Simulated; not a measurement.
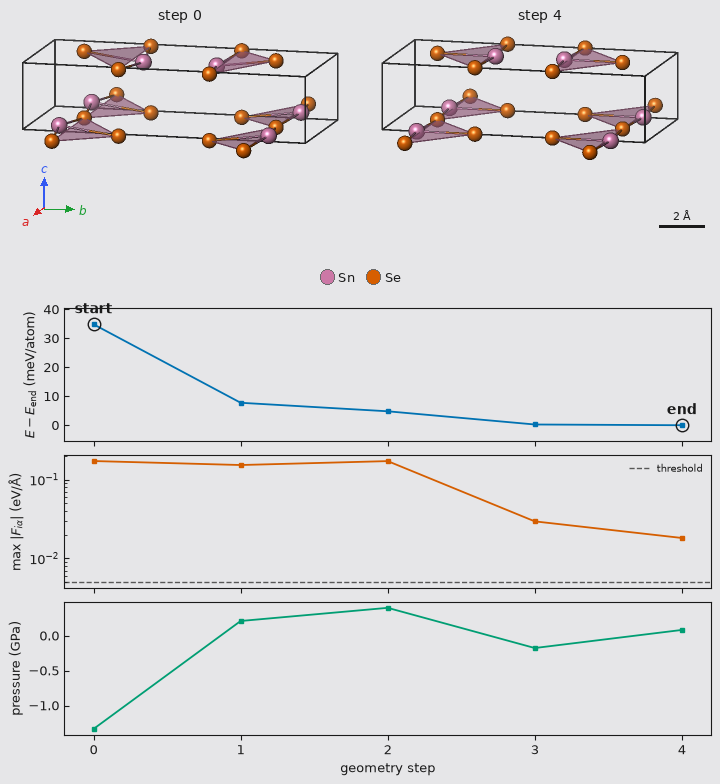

First and last geometry of a relaxation of solid SnSe (set up in Pmmn), with the history of the run. The picture is a polyhedral view of the cell of the calculation, seen slightly off an axis.

Computed with DFT r2SCAN, scalar-relativistic, plane waves, PAW. Settings: plane-wave cutoff 500 eV; k-point mesh 6 × 4 × 12; occupations gaussian; smearing width 0.1 eV; no spin polarisation; cell and atoms relaxed; force threshold 0.005 eV/Å; at most 80 steps.

### What do the curves and the structures tell?

The run was cut off at its time limit before the relaxation converged, so the last structure is only a point on the way. The largest moves relative to the cell, 0.26 Å, are those of Sn atoms. Largest moves by element: Sn 0.26 Å, Se 0.19 Å. Cell: a 5.744 → 5.801 Å (+1.0 %), b 13.133 → 12.207 Å (−7.0 %), c 3.046 → 3.040 Å (−0.2 %). Volume −6.3 %. Among the contacts that change: Se–Sn 2.774 → 2.699 Å. Bond angles that change, for instance: Se–Sn–Se 162.5° → 172.0°, Sn–Se–Sn 162.5° → 172.0°, Sn–Se–Sn 98.4° → 94.0°. The space group (tolerance 0.01 Å) goes from Pmmn (No. 59) to Cmmm (No. 65). The energy falls by 34.8 meV per atom in 4 geometry steps. Largest force component: 0.17 eV/Å at the start, 0.018 eV/Å at the end. The pressure goes from −1.34 to 0.08 GPa. The run took 9.1 min on 2 threads of Arm Neoverse V2, with other jobs on the host, peak memory 1.7 GiB.

Limits of the set-up: without a dispersion correction the spacing of layers or molecules that only dispersion holds together is unreliable.
